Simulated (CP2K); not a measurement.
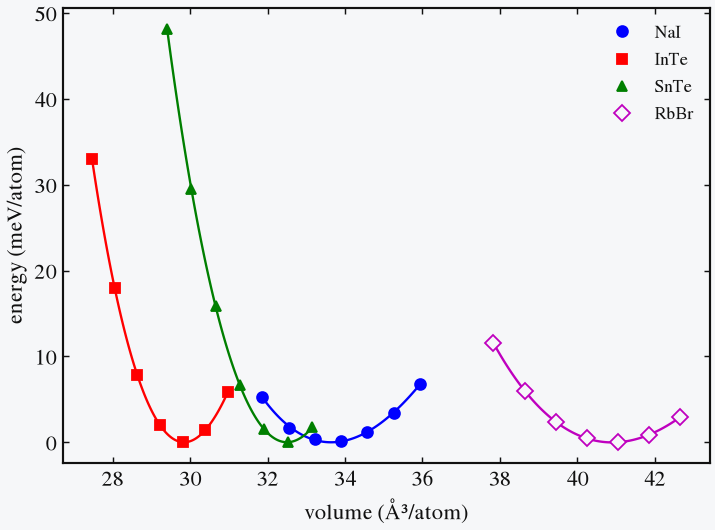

Method: DFT in Gaussian orbitals with a plane-wave density, no spin polarisation; energies at scaled volumes of the given cell, shape and fractions fixed, counted from the fit's minimum, third-order Birch-Murnaghan fit (CP2K 2026.2). Level: PBEsol.

- occupations: Fermi–Dirac
- smearing width: 0.05 eV
- potentials: GTH PBE with UZH TZVP basis

Figure. Energy against volume, with one curve for each compound, for InTe, NaI, RbBr and SnTe (all in space group Fm-3m (No. 225)).

Settings that differ: NaI: density cutoff 18400 eV, k mesh 7×7×7; InTe: density cutoff 6120 eV, k mesh 8×8×8; SnTe: density cutoff 6120 eV, k mesh 7×7×7; RbBr: density cutoff 6120 eV, k mesh 7×7×7.

The fitted equilibrium volumes, smallest first, are InTe 29.843, SnTe 32.501, NaI 33.640, RbBr 40.905 Å³/atom. The fitted bulk moduli, smallest first, are RbBr 13.7, NaI 15.9, SnTe 43.6, InTe 47.1 GPa.

Timing: 4 timed runs behind this (PBEsol equation of state; inputs of 2 atoms) needed 2.9 to 12 min of wall time each, on one thread of various AMD EPYC, Arm Neoverse and Intel Xeon processors. The hosts were shared with other jobs, which can slow a run.
